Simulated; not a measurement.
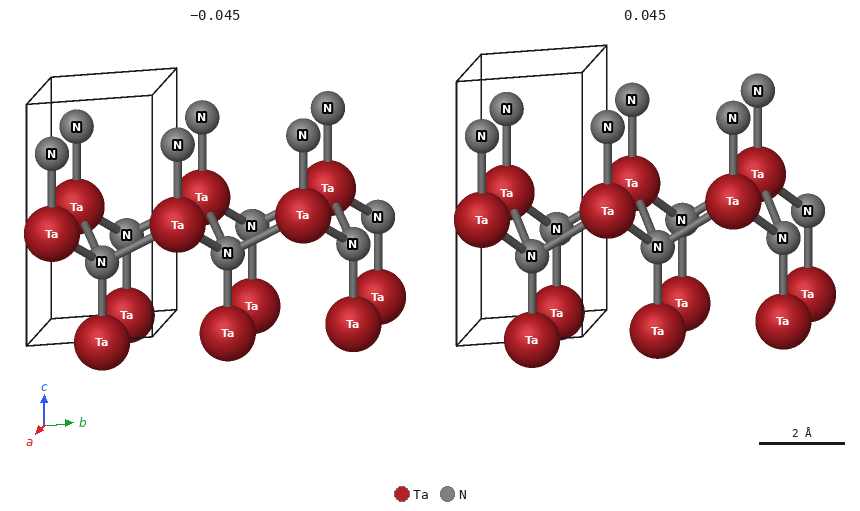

Crystalline TaN (set up in P6_3mc), under strain along c alone (the other axes held, atoms relaxed), with energies (extrapolated to zero smearing) counted from the relaxed crystal, which is the row at zero. The picture shows the first and the last member. Style: ball-and-stick. Shown: the cell of the calculation, repeated 2 × 3 × 1 with one cell outlined, slightly off an axis.

Computed with an electronic-structure code: DFT r2SCAN, scalar-relativistic, plane waves, PAW. Settings: plane-wave cutoff 500 eV; k-point mesh 18 × 18 × 10; occupations gaussian; smearing width 0.1 eV; no spin polarisation; atoms relaxed in a fixed cell; force threshold 0.008 eV/Å.

| strain | energy (meV/atom) | a (Å) | c (Å) |
| --- | --- | --- | --- |
| −0.045 | 48.34 | 3.134 | 5.813 |
| −0.03 | 21.07 | 3.134 | 5.904 |
| −0.015 | 5.15 | 3.134 | 5.996 |
| 0.0 | 0.00 | 3.134 | 6.087 |
| 0.015 | 4.86 | 3.134 | 6.178 |
| 0.03 | ? | ? | ? |
| 0.045 | 43.34 | 3.134 | 6.361 |

Estimate the missing row from the others, and compare with the calculation.

A parabola through three neighbouring rows (0.0, 0.015, 0.045) gives, with Lagrange weights, (−0.3333)(0.00) + (1.0000)(4.86) + (0.3333)(43.34) = 19.31 meV/atom. The calculation gives 19.40 meV/atom (a = 3.134 Å, c = 6.269 Å). The estimate is 0.09 meV/atom too low. From the first member to the last: N–Ta 2.059 → 2.155 Å, N–Ta 1.923 → 2.010 Å.

The whole series:

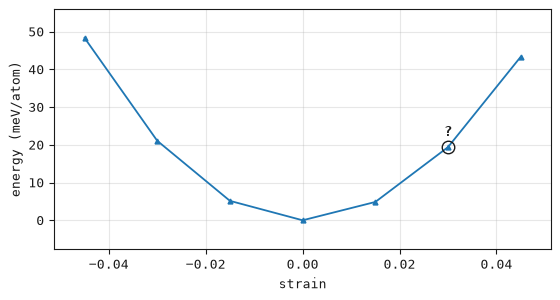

Wall-clock times with 4 atoms in the input, where recorded: r2SCAN single point, 13 s on one thread of AMD EPYC 9R45 (Zen 5); r2SCAN relaxation (6 runs), 2.5 to 3.1 min each on one thread of Intel Xeon at 2.7 GHz. Launch command: `dft run input.yaml --threads 1 --pin off --max-ram 2560MiB --backend cpu --events-out ev --progress --plain --runs-dir out`. The times give a sense of scale, and aren't a controlled comparison. The hosts were shared, and the program was a development build.
